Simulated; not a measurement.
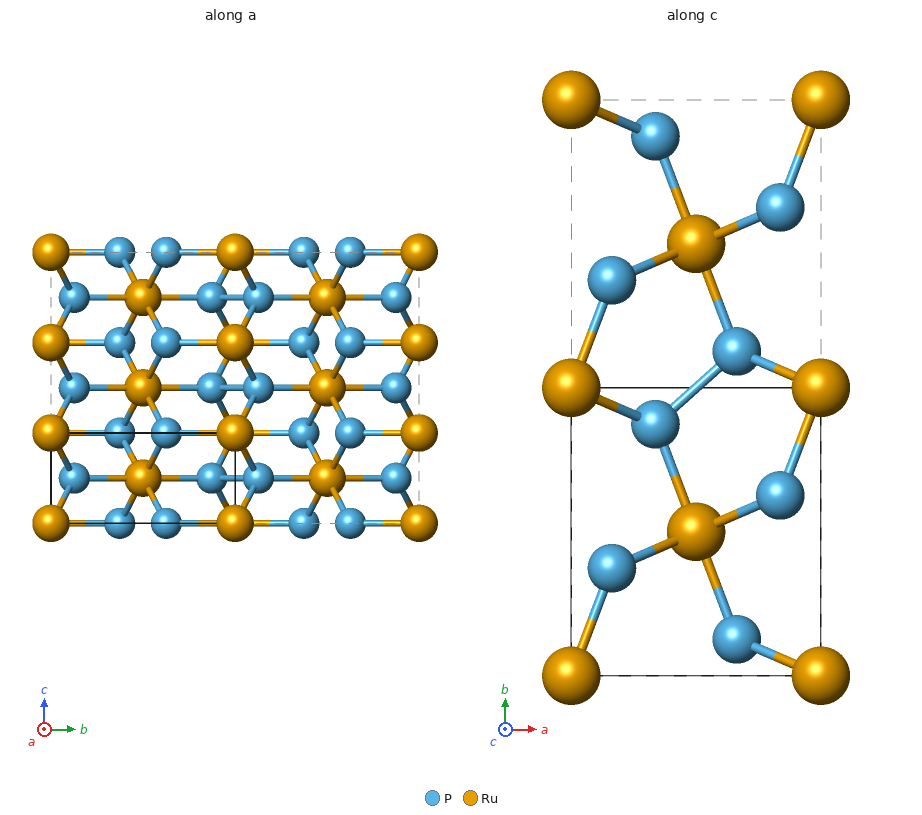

Drawn in the ball-and-stick manner and seen along the a axis and along the c axis. The structure is repeated 1×2×3 times; solid lines mark one conventional unit cell.

P2Ru, space group Pnnm (No. 58), a = 5.12 Å, b = 5.90 Å, c = 2.90 Å, α = 90.00°, β = 90.00°, γ = 90.00°.

All computed values are from DFT, LDA, plane waves, PAW. Settings: a cutoff energy of 420 eV, k-point mesh 6×4×8, no spin polarisation.

What is the electronic character?

A semiconductor at this level, with a gap of 0.45 eV, indirect; the smallest direct gap is 0.93 eV.

What pressure does the calculation give for this cell?

The computed pressure is -6.8 GPa (stretched: it would shrink).

The model was built from a structure listed in the Materials Project. Earlier steps of the study, as a rule a relaxation of our own, may have changed the cell and positions, so they can lie some per cent off the listed ones. It went into a calculation with the program.

At this level of theory the run's own cell isn't at rest (stretched, at -7 GPa), so its distances can differ from those at equilibrium, the more so the softer the solid.

Timing: the LDA single point behind this (6 atoms in its input) took 3.6 s (wall time) on 4 threads of Arm Neoverse V1, with a peak memory of 0.44 GiB. Command: `dft run input.yaml --threads 4 --pin off --max-ram 5529MiB --backend cpu --events-out ev --progress --plain --runs-dir out`. The host was shared, so the time is rough. The program was a development build.
